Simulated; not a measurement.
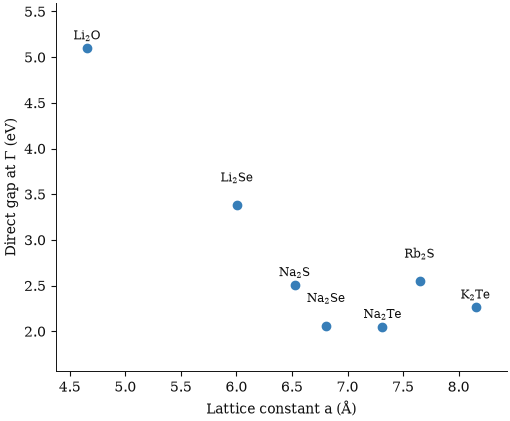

Direct gap at Γ, for seven antifluorite-type crystals against the lattice constant, each in its database cell. All by LAPW with PBE, without spin-orbit coupling, no moments; potentials: all-electron LAPW.

Does the value at Γ follow the lattice constant?

Loosely: it tends to fall by about 0.8 eV per Å (correlation −0.87). More than one element changes from compound to compound, so size isn't the only cause. The lowest value is 2.05 eV (Na$_{2}$Te) and the highest 5.10 eV (Li$_{2}$O).

| compound | a (Å) | k mesh | Γ (eV) | smallest gap found (eV) |
| --- | --- | --- | --- | --- |
| Li$_{2}$O | 4.654 | 6×6×6 | 5.10 | 4.94 |
| Li$_{2}$Se | 6.005 | 8×8×8 | 3.38 | 2.98 |
| Na$_{2}$S | 6.526 | 8×8×8 | 2.51 | 2.51 |
| Na$_{2}$Se | 6.809 | 6×6×6 | 2.06 | 2.06 |
| Na$_{2}$Te | 7.314 | 10×10×10 | 2.05 | 2.05 |
| Rb$_{2}$S | 7.650 | 6×6×6 | 2.55 | 2.11 |
| K$_{2}$Te | 8.152 | 8×8×8 | 2.26 | 2.21 |

LDA, GGA and most meta-GGA functionals understate gaps. Spin-orbit coupling is left out, which matters for Te and Se. Li$_{2}$O: the cell comes from a database of computed structures, and whether it is the stable form of this composition wasn't checked. The cells aren't all at rest for this functional, so they lie at different pressures. In Li$_{2}$O, Li$_{2}$Se, Rb$_{2}$S and K$_{2}$Te the smallest gap is indirect or lies off these points.

Time and hardware: 7 timed runs behind this (inputs of 3 atoms) took 0.63 to 22 s of wall time each (median 7.6 s), on 1 to 2 threads of Intel Xeon 6975P-C (Granite Rapids), where recorded. Among them: PBE single point, 0.63 s on 2 threads. Launch command of the longest: `dft run input.yaml --threads 1 --pin off --max-ram 3072MiB --backend cpu --events-out ev --progress --plain --runs-dir out`. Some hosts were shared with other jobs. The program was a development build.
